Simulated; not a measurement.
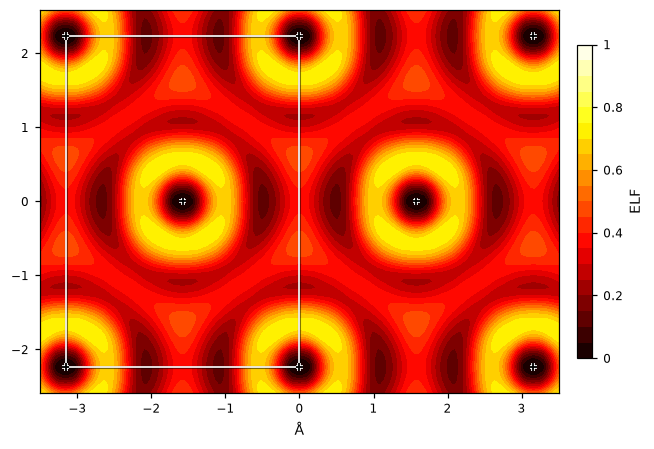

The ELF on a plane through atoms (crosses mark nuclei in the plane).

Theory: DFT PBE+D3(BJ), scalar-relativistic, plane waves, PAW.

Candidates:
A. HW20I (slab), a = 6.32 Å, b = 6.32 Å, c = 26.04 Å, α = 90.00°, β = 90.00°, γ = 90.00°. Relaxed with some atoms held in place (force components of up to 1.3 eV/Å remain on those).
B. InAs (slab), a = 8.64 Å, b = 8.64 Å, c = 20.41 Å, α = 90.00°, β = 90.00°, γ = 120.00°. 
C. W, a = 3.16 Å, b = 3.16 Å, c = 3.16 Å, α = 90.00°, β = 90.00°, γ = 90.00°. Space group Im-3m.

### Which candidate gave the map?

Candidate C: W on the (101) plane of the conventional cell, which holds W. W–W (2.74 Å): the ELF is about 0.40 at the midpoint.

Time and hardware: 3 timed runs behind this needed 1.4 to 99 s of wall time each, on 4 threads of AMD EPYC 7R13 (Zen 3) or Intel Xeon 6975P-C (Granite Rapids). The hosts were shared with other jobs. The program was a development build.
